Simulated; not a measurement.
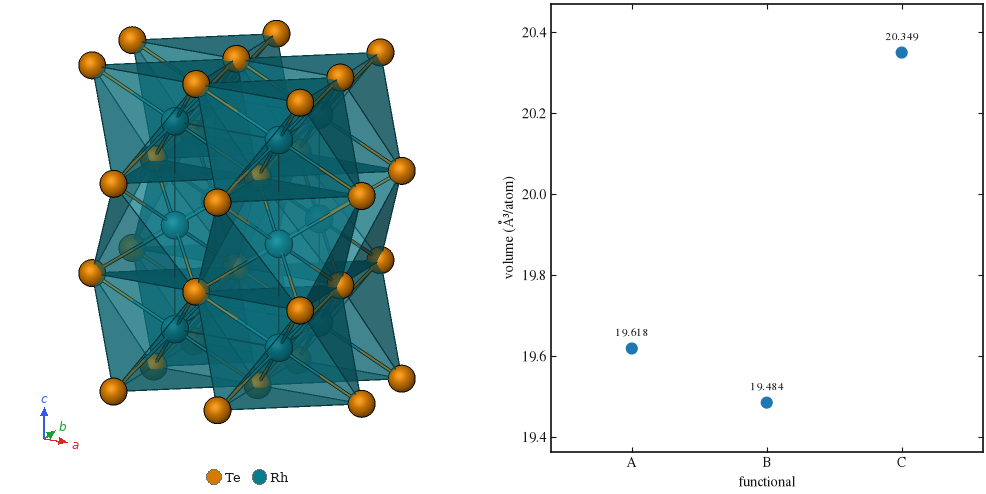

Plotted: volume by functional for TeRh, space group P6_3/mmc (No. 194). The labels are replaced by letters. In alphabetical order the cases are: PBE; PBE+D3(BJ); PBEsol. The conventional cell is drawn beside the plot.

The cell holds 4 atoms.

How it was computed, with an electronic-structure code: volume and cell lengths of one structure relaxed by several density functionals; plane waves with PAW datasets, Γ-centred k mesh. All runs: no spin polarisation.

- occupations: Gaussian
- smearing width: 0.1 eV

The space group named is that of the starting cell.

**Which letter stands for which functional?**

A: PBE+D3(BJ) (19.6 Å³/atom); B: PBEsol (19.5 Å³/atom); C: PBE (20.3 Å³/atom).

Cost: 3 of the runs behind this (inputs of 4 atoms) took 73 to 79 s of wall time each, on one thread of Arm Neoverse V2. The hosts were shared, so the times are rough. The program was a development build.
